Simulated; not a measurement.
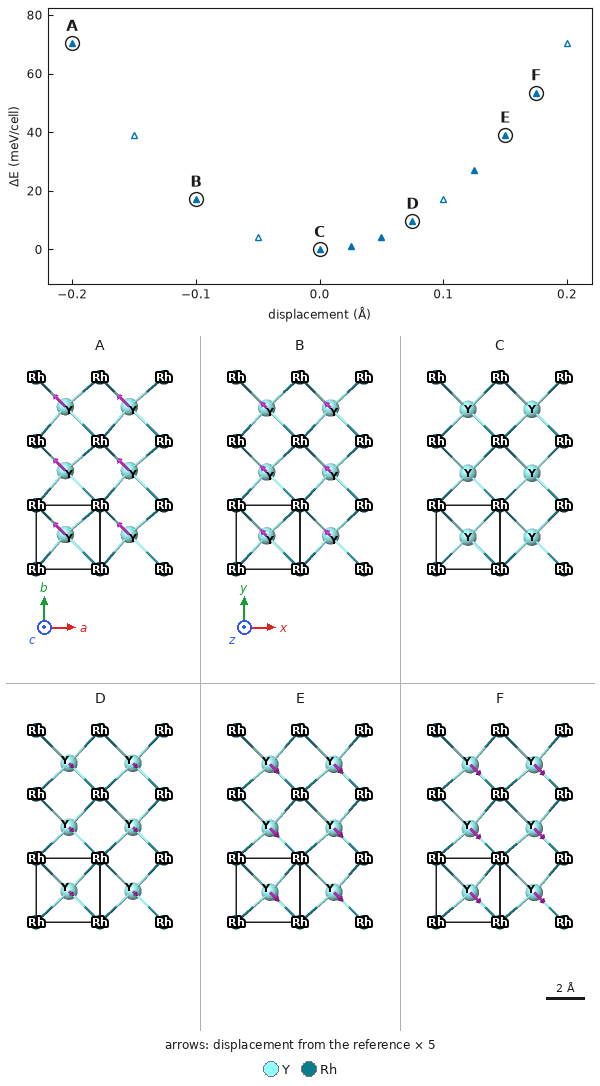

Solid YRh (Pm-3m): the whole Y sublattice is shifted rigidly, along Cartesian [1 -1 0], all else fixed. The lettered frames are marked on the plot. Hollow markers are points alike by symmetry, not computed again. The picture is a ball-and-stick view of the cell of the calculation, repeated 2 × 3 × 1 with one cell outlined, seen along the c axis. Purple arrows: displacements from the reference.

Theory: DFT PBEsol, scalar-relativistic, plane waves, PAW. (plane-wave cutoff 420 eV; k-point mesh 14 × 14 × 14; occupations gaussian; smearing width 0.15 eV; no spin polarisation). Energies (free energies at the smearing named) are counted from the cell as listed in its source, which wasn't relaxed.

Q: Read off the main features of the energy profile.

A: The lowest computed point lies at the displacement 0.00 Å (0.0 meV/cell). The end points stand at 70.4 meV/cell (−0.20 Å) and 70.4 meV/cell (0.20 Å). A fit over the points gives a curvature at zero of about 3.4 eV/Å² per cell. The well is symmetric. At the highest point the shortest interatomic distance is 2.79 Å, against 2.95 Å in the reference. The distortion takes the space group from Pm-3m to Amm2.

Cost: 9 of the runs behind this (PBEsol single point; inputs of 2 atoms) needed 4.2 to 40 s of wall time each (median 35 s), on one thread of Arm Neoverse V1. Launch command: `dft run input.yaml --threads 1 --pin off --max-ram 2560MiB --backend cpu --events-out ev --progress --plain --runs-dir out`. The hosts were shared with other jobs. The program was a development build.
